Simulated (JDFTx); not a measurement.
Si: single-point calculation at one volume of an equation of state

Si (Fd-3m, 2 atoms in the cell), computed with Kohn-Sham DFT of a periodic cell, LDA, PseudoDojo-SR-LDA-0.4.1-standard, no spin polarisation (JDFTx 1.7.0 (patched build)).

The structure derives from a Materials Project entry. It belongs to a series of runs on one base structure; here: volume scaled by 0.98.

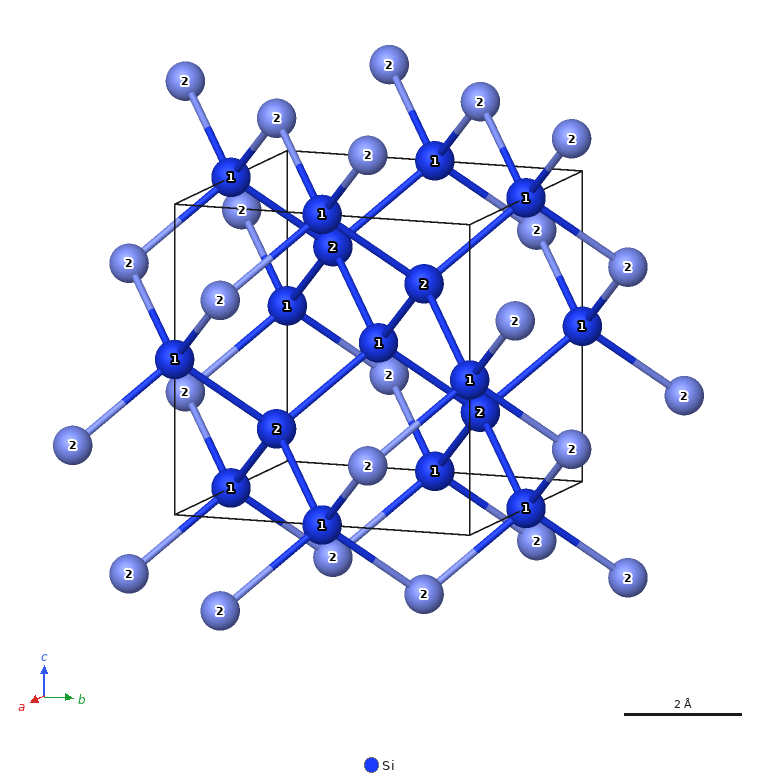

**Figure 1.** The structure (ball-and-stick view of the cell 4 times as large as that of the calculation, set on its symmetry axes, seen slightly off an axis; neighbours outside the cell are drawn fainter; atoms are numbered from 1 in the order of the input). An atom can appear more than once, as a periodic image. Near neighbours in the periodic cell (some may lie outside the picture): Si has 4 Si at 2.34 Å.

The input
```
lattice Face-Centered Cubic 10.2180635246
coords-type Lattice
ion Si     0.5000000000     0.5000000000     0.5000000000 1
ion Si     0.7500000000     0.7500000000     0.7500000000 1

ion-species pseudo/Si.upf
elec-cutoff 16 128
elec-ex-corr lda-PW
kpoint-folding 8 8 8
elec-smearing Fermi 0.0018374661
elec-n-bands 9
electronic-SCF nIterations 100 energyDiffThreshold 1e-09
electronic-minimize nIterations 30 energyDiffThreshold 1e-7
forces-output-coords Cartesian

dump-name run.$VAR
dump End Ecomponents EigStats BandEigs Kpoints Forces Stress
```

Hardware: 1 thread of AMD EPYC (Zen 5), 32 GiB of memory available, shared host.

Run as:
```bash
jdftx -c 1 -i Si.in -o Si.out
```

Output
```
*************** JDFTx 1.7.0 (patched build) ***************

Input parsed successfully to the following command list (including defaults):
[... the input with its defaults ...]

---------- Setting up symmetries ----------

Found 48 point-group symmetries of the bravais lattice
Found 48 space-group symmetries with basis
Applied RMS atom displacement 0 bohrs to make symmetries exact.

---------- Initializing the Grid ----------
R =
[            0      5.10903      5.10903  ]
[      5.10903            0      5.10903  ]
[      5.10903      5.10903            0  ]
unit cell volume = 266.714
G =
[   -0.61491    0.61491    0.61491  ]
[    0.61491   -0.61491    0.61491  ]
[    0.61491    0.61491   -0.61491  ]
Minimum fftbox size, Smin = [  40  40  40  ]
Chosen fftbox size, S = [  40  40  40  ]

---------- Initializing tighter grid for wavefunction operations ----------
R =
[            0      5.10903      5.10903  ]
[      5.10903            0      5.10903  ]
[      5.10903      5.10903            0  ]
unit cell volume = 266.714
G =
[   -0.61491    0.61491    0.61491  ]
[    0.61491   -0.61491    0.61491  ]
[    0.61491    0.61491   -0.61491  ]
Minimum fftbox size, Smin = [  28  28  28  ]
Chosen fftbox size, S = [  28  28  28  ]

---------- Exchange Correlation functional ----------
Initalized Slater LDA exchange.
Initalized Perdew-Wang LDA correlation.

---------- Setting up pseudopotentials ----------
Width of ionic core gaussian charges (only for fluid interactions / plotting) set to 0

Reading pseudopotential file 'pseudo/Si.upf':
  'Si' pseudopotential, 'SLA  PW   NOGX NOGC' functional
  Generated using ONCVPSP code by D. R. Hamann
  4 valence electrons, 2 orbitals, 6 projectors, 1001 radial grid points, with lMax = 2
    3S    l: 0   occupation:  2.0   eigenvalue: -0.399800
    3P    l: 1   occupation:  2.0   eigenvalue: -0.152981
  Core radius for overlap checks: 1.86 bohrs.

Initialized 1 species with 2 total atoms.

Folded 1 k-points by 8x8x8 to 512 k-points.

---------- Setting up k-points, bands, fillings ----------
Reduced to 29 k-points under symmetry.
Computing the number of bands and number of electrons
Calculating initial fillings.
nElectrons:   8.000000   nBands: 9   nStates: 29

----- Setting up reduced wavefunction bases (one per k-point) -----
average nbasis = 815.533 , ideal nbasis = 815.304

---------- Setting up ewald sum ----------
Optimum gaussian width for ewald sums = 2.320434 bohr.
Real space sum over 1331 unit cells with max indices [  5  5  5  ]
Reciprocal space sum over 2197 terms with max indices [  6  6  6  ]

---------- Allocating electronic variables ----------
Initializing wave functions:  linear combination of atomic orbitals
Note: number of bands (9) exceeds available atomic orbitals (8)
Si pseudo-atom occupations:   s ( 2 )  p ( 2 )
	FillingsUpdate:  mu: +0.271094951  nElectrons: 8.000000
LCAOMinimize: Iter:   0  F: -7.9380431712152566  |grad|_K:  1.249e-04  alpha:  1.000e+00
	FillingsUpdate:  mu: +0.270899266  nElectrons: 8.000000
LCAOMinimize: Iter:   1  F: -7.9380603081872181  |grad|_K:  1.986e-06  alpha:  9.345e-01  linmin:  5.504e-02  cgtest: -1.159e-01
	FillingsUpdate:  mu: +0.270899858  nElectrons: 8.000000
LCAOMinimize: Iter:   2  F: -7.9380603127167904  |grad|_K:  2.321e-07  alpha:  9.922e-01  linmin:  3.045e-04  cgtest:  1.313e-01
LCAOMinimize: Encountered beta<0, resetting CG.
	FillingsUpdate:  mu: +0.270900217  nElectrons: 8.000000
LCAOMinimize: Iter:   3  F: -7.9380603127757938  |grad|_K:  3.375e-09  alpha:  9.323e-01  linmin:  4.698e-03  cgtest: -9.680e-03
LCAOMinimize: Converged (|Delta F|<1.000000e-06 for 2 iters).

-------- Electronic minimization -----------
Will mix electronic density at each iteration.
	FillingsUpdate:  mu: +0.270900217  nElectrons: 8.000000
	FillingsUpdate:  mu: +0.227684364  nElectrons: 8.000000
SCF: Cycle:  0   F: -7.999912863188034   dF: -6.185e-02   |Residual|: 6.530e-02   |deigs|: 1.256e-01
	FillingsUpdate:  mu: +0.229814447  nElectrons: 8.000000
SCF: Cycle:  1   F: -8.001757242457520   dF: -1.844e-03   |Residual|: 3.825e-02   |deigs|: 9.194e-03
	FillingsUpdate:  mu: +0.235753424  nElectrons: 8.000000
SCF: Cycle:  2   F: -8.002342692565236   dF: -5.855e-04   |Residual|: 7.060e-03   |deigs|: 6.914e-03
	FillingsUpdate:  mu: +0.234796403  nElectrons: 8.000000
SCF: Cycle:  3   F: -8.002349054963252   dF: -6.362e-06   |Residual|: 2.941e-03   |deigs|: 1.976e-03
	FillingsUpdate:  mu: +0.235344922  nElectrons: 8.000000
SCF: Cycle:  4   F: -8.002353411075456   dF: -4.356e-06   |Residual|: 2.689e-04   |deigs|: 5.538e-04
	FillingsUpdate:  mu: +0.235402410  nElectrons: 8.000000
SCF: Cycle:  5   F: -8.002353609169656   dF: -1.981e-07   |Residual|: 1.559e-04   |deigs|: 1.541e-04
	FillingsUpdate:  mu: +0.235379637  nElectrons: 8.000000
SCF: Cycle:  6   F: -8.002353692537531   dF: -8.337e-08   |Residual|: 4.629e-05   |deigs|: 1.721e-04
	FillingsUpdate:  mu: +0.235390044  nElectrons: 8.000000
SCF: Cycle:  7   F: -8.002353709950393   dF: -1.741e-08   |Residual|: 3.621e-05   |deigs|: 9.671e-05
	FillingsUpdate:  mu: +0.235384756  nElectrons: 8.000000
SCF: Cycle:  8   F: -8.002353717699490   dF: -7.749e-09   |Residual|: 2.118e-06   |deigs|: 1.234e-04
	FillingsUpdate:  mu: +0.235384863  nElectrons: 8.000000
SCF: Cycle:  9   F: -8.002353719352799   dF: -1.653e-09   |Residual|: 7.808e-07   |deigs|: 9.461e-05
	FillingsUpdate:  mu: +0.235385037  nElectrons: 8.000000
SCF: Cycle: 10   F: -8.002353720296840   dF: -9.440e-10   |Residual|: 8.166e-07   |deigs|: 2.438e-04
	FillingsUpdate:  mu: +0.235384963  nElectrons: 8.000000
SCF: Cycle: 11   F: -8.002353720447811   dF: -1.510e-10   |Residual|: 2.295e-07   |deigs|: 2.060e-04
SCF: Converged (|Delta E|<1.000000e-09 for 2 iters).

Setting wave functions to eigenvectors of Hamiltonian

# Stress tensor in Cartesian coordinates [Eh/a0^3]:
[  2.38632e-05            0            0  ]
[            0  2.38632e-05            0  ]
[            0            0  2.38632e-05  ]

# Ionic positions in lattice coordinates:
ion Si   0.500000000000000   0.500000000000000   0.500000000000000 1
ion Si   0.750000000000000   0.750000000000000   0.750000000000000 1

# Forces in Cartesian coordinates:
force Si  -0.000000000000000   0.000000000000000   0.000000000000000 1
force Si   0.000000000000000  -0.000000000000000   0.000000000000000 1

# Energy components:
   Eewald =       -8.4349415619476904
       EH =        0.5424882501044962
     Eloc =       -1.9378105830475252
      Enl =        1.3159171797926756
      Exc =       -3.1065137668111928
 Exc_core =        0.5228418741439690
       KE =        3.0956675307588064
-------------------------------------
     Etot =       -8.0023510770064608
       TS =        0.0000026434413506
-------------------------------------
        F =       -8.0023537204478110

IonicMinimize: Iter:   0  F: -8.002353720447811  |grad|_K:       -nan
IonicMinimize: None of the convergence criteria satisfied after 0 iterations.

#--- Lowdin population analysis ---
# oxidation-state Si +0.036 +0.036

Dumping 'run.eigStats' ...
	eMin: -0.215993 at state 0 ( [ +0.000000 +0.000000 +0.000000 ] spin 0 )
	HOMO: +0.226837 at state 0 ( [ +0.000000 +0.000000 +0.000000 ] spin 0 )
	mu  : +0.235385
	LUMO: +0.245492 at state 17 ( [ +0.000000 +0.375000 +0.375000 ] spin 0 )
	eMax: +0.639818 at state 4 ( [ +0.000000 +0.000000 +0.500000 ] spin 0 )
	HOMO-LUMO gap: +0.018655
	Optical gap  : +0.093350 at state 0 ( [ +0.000000 +0.000000 +0.000000 ] spin 0 )
Done!
```

Summary

- outcome: converged
- space group (tolerance 0.01 Å): Fd-3m (227)
- electrons treated: 8
- free energy: −217.7551 eV
- Fermi energy: 6.405 eV
- gap on the k-point mesh: 0.51 eV
- pressure: −0.70 GPa
- largest force (length of the vector): under 0.001 eV/Å
- wall time: 5 s
- peak memory: 0.06 GiB
